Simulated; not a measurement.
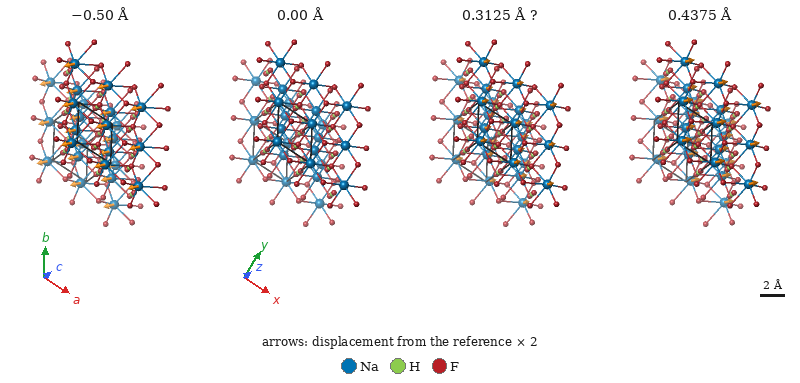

Energy scan for crystalline NaHF2 (R-3m), in which the whole Na sublattice is shifted rigidly, along Cartesian [1 1 0], all else fixed. A ball-and-stick model of the conventional cell (3 times the calculation's cell), repeated 2 × 2 × 1 with one cell outlined, seen along the c axis, with a slight tilt. Orange arrows: displacements from the reference. Lengths and directions refer to the drawn axes.

Computed with DFT PBEsol, scalar-relativistic, plane waves, PAW. Settings: plane-wave cutoff 420 eV; k-point mesh 12 × 12 × 12; occupations gaussian; smearing width 0.05 eV; no spin polarisation. Energies (free energies at the smearing named) are counted from the cell as listed in its source, which wasn't relaxed.

| displacement (Å) | E − E(ref) (meV/cell) |
| --- | --- |
| −0.5000 | 554 |
| −0.2500 | 118 |
| 0.0000 | 0 |
| 0.0625 | 7 |
| 0.1250 | 28 |
| 0.1875 | 65 |
| 0.3125 | ? |
| 0.3750 | 284 |
| 0.4375 | 404 |

**One row is withheld. What is its energy?**

A straight line between the two neighbours gives 211 meV/cell. A cubic through the four nearest rows (0.1250, 0.1875, 0.3750, 0.4375) gives, with Lagrange weights, (−0.2000)(28) + (0.5000)(65) + (1.0000)(284) + (−0.3000)(404) = 190 meV/cell. The calculation gives 190 meV/cell, so the cubic is right to the digits shown and the straight line 21 meV/cell too high, as the curve bends upwards here.

The whole profile:

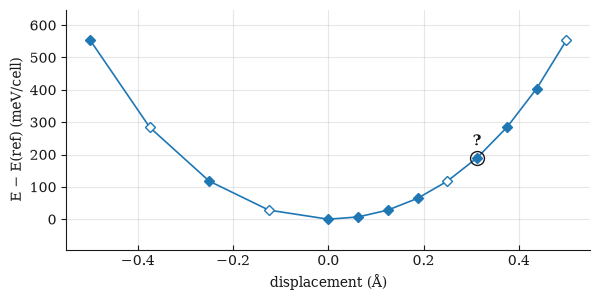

Run times: 9 of the runs behind this (PBEsol single point; inputs of 4 atoms) took 6 to 70 s of wall time each (median 47 s), on one thread of Arm Neoverse V1. Launch command: `dft run input.yaml --threads 1 --pin off --max-ram 2560MiB --backend cpu --events-out ev --progress --plain --runs-dir out`. The hosts were shared, so the times are rough. The program was a development build.
